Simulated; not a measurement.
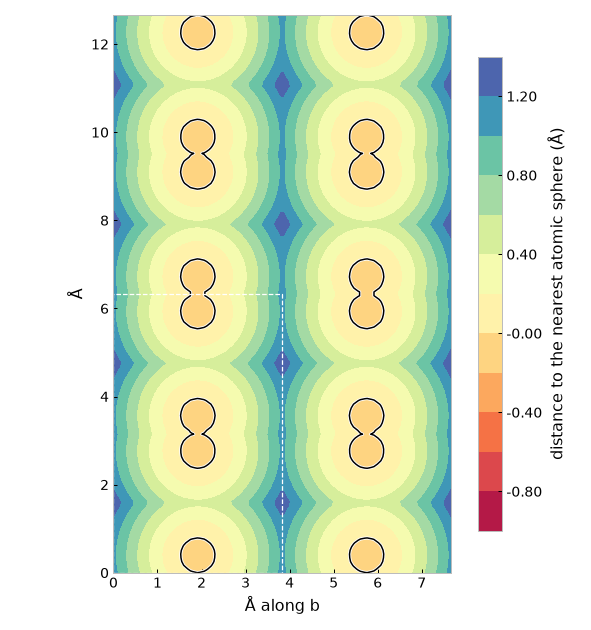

Map of the distance to the nearest atomic sphere in Si in space group P6_3/mmc, computed on the section x = 0.000 (parallel to b and c; the dashed line is one cell). The black line marks the spheres' surfaces; positive values are empty space; unlabelled circles belong to atoms above or below the section.

The atoms' radii are touching radii (half the shortest distance): Si 1.18 Å.

The cell is taken from the input geometry of an electronic-structure calculation (not necessarily at equilibrium).

```cif
data_structure
_symmetry_space_group_name_H-M 'P6_3/mmc'
_symmetry_Int_Tables_number 194
_cell_length_a 3.8313
_cell_length_b 3.8313
_cell_length_c 6.3326
_cell_angle_alpha 90.000
_cell_angle_beta 90.000
_cell_angle_gamma 120.000
_cell_volume 80.50
loop_
_atom_site_label
_atom_site_type_symbol
_atom_site_symmetry_multiplicity
_atom_site_Wyckoff_symbol
_atom_site_fract_x
_atom_site_fract_y
_atom_site_fract_z
_atom_site_occupancy
Si1 Si 4 f 0.33333 0.66667 0.06301 1
```

Q: Where is the largest hole in this section, and how large is it?

A: At 0.000, 0.000, 0.250 (fractional), where the distance reaches 1.33 Å; it is enclosed by 6 Si (then 6 Si) in a trigonal prismatic arrangement. It is the largest hole of the crystal.

Q: How much of the crystal lies outside the spheres?

A: About 66 % of the cell's volume, and 92 % of this section's area.

Q: What can pass through?

A: The largest sphere that fits anywhere has a diameter of 2.67 Å; the largest that can travel through the crystal, about 2.1 Å.

The run behind this (4 atoms in its input) took 32 s of wall time on one thread (processor not recorded). Command: `dft run input.yaml --threads 1 --pin off --max-ram 3072MiB --backend cpu --events-out ev --progress --plain --runs-dir out`. The program was a development build.
